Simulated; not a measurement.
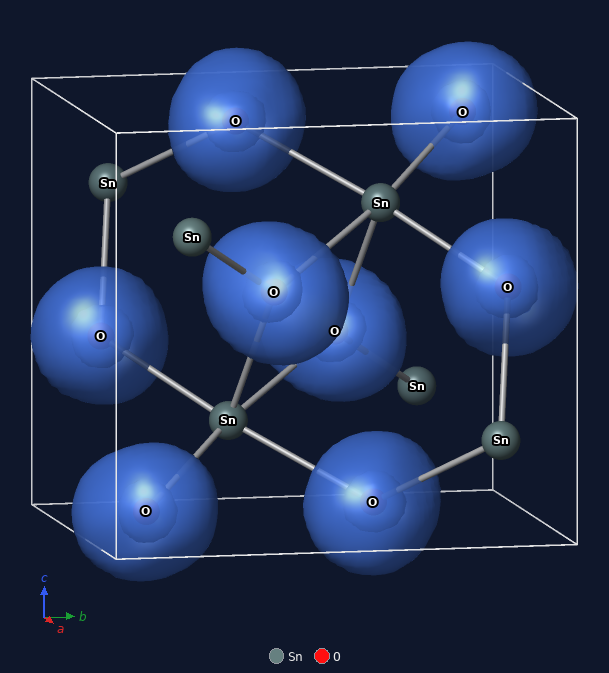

SnO₂. Isosurface of the ELF at 0.7 (blue), seen slightly off an axis. Core shells and regions of very low density are left out. Sticks mark near contacts.

Space group Pbcn; a structure from a database of computed crystals, not necessarily the ambient phase.

Method: DFT r2SCAN, scalar-relativistic, plane waves, PAW.

In a PAW calculation such maps are meaningful between the atoms, not at the nuclei.

Identify the bonds, lone pairs and shells in this picture.

The surface consists of eight regions wrapped around O (the valence shell of each), counted in one cell of 12 atoms. Regions shared between cells count once. Along the contacts the grid gives the following. Sn–O (2.03 Å): the ELF peaks at about 0.80 in the valence shell of O, 0.6 Å from its nucleus, and is about 0.25 at the midpoint: no localised pair shows between them. Sn–O (2.11 Å): the ELF peaks at about 0.85 in the valence shell of O, 0.6 Å from its nucleus, and is about 0.25 at the midpoint; no shared electron pair shows on this line.

Does the calculation give a band gap?

It is gapped, with a Kohn–Sham gap of 2.1 eV on the k-point mesh, an upper bound to the gap of this method.

Cost: a run of the r2SCAN cell relaxation behind this (12 atoms in its input) took 2.9 min of wall time on 2 threads of Intel Xeon Platinum 8259CL (Skylake/Cascade Lake), with a peak memory of 1.1 GiB. Launch command: `dft run input.yaml --threads 2 --pin off --max-ram 5120MiB --backend cpu --events-out ev --progress --plain --runs-dir out`. The host was shared, and the program was a development build.
